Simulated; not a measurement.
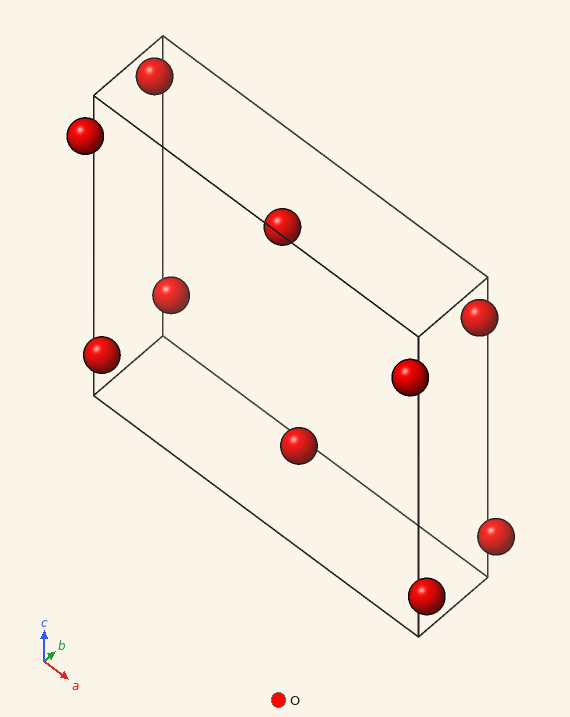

View slightly off an axis, drawn as a ball-and-stick model. Lines trace the edges of the conventional unit cell.

The lattice constants are a = 5.703 Å, b = 3.325 Å, c = 4.363 Å, α = 90.00°, β = 123.29°, γ = 90.00°.

### Count the atoms in the cell.

4 (oxygen), counting shared atoms by their share.

### What are the crystal system and the lattice centring?

Base-centred monoclinic.

### Space group?

C2/m (No. 12), with O on 4i.

### In how many dimensions do the bonds extend?

The bonds build separate O2 groups.

The structure comes from a structure listed in the Materials Project. Earlier steps of the study may have refined or changed the cell and positions. An electronic-structure calculation with the program was run on it.

Cost: the run behind this (2 atoms in its input) took 5.4 s of wall time on 2 threads of Arm Neoverse V1, with a peak memory of 0.35 GiB. The host was shared with other jobs. The program was a development build.
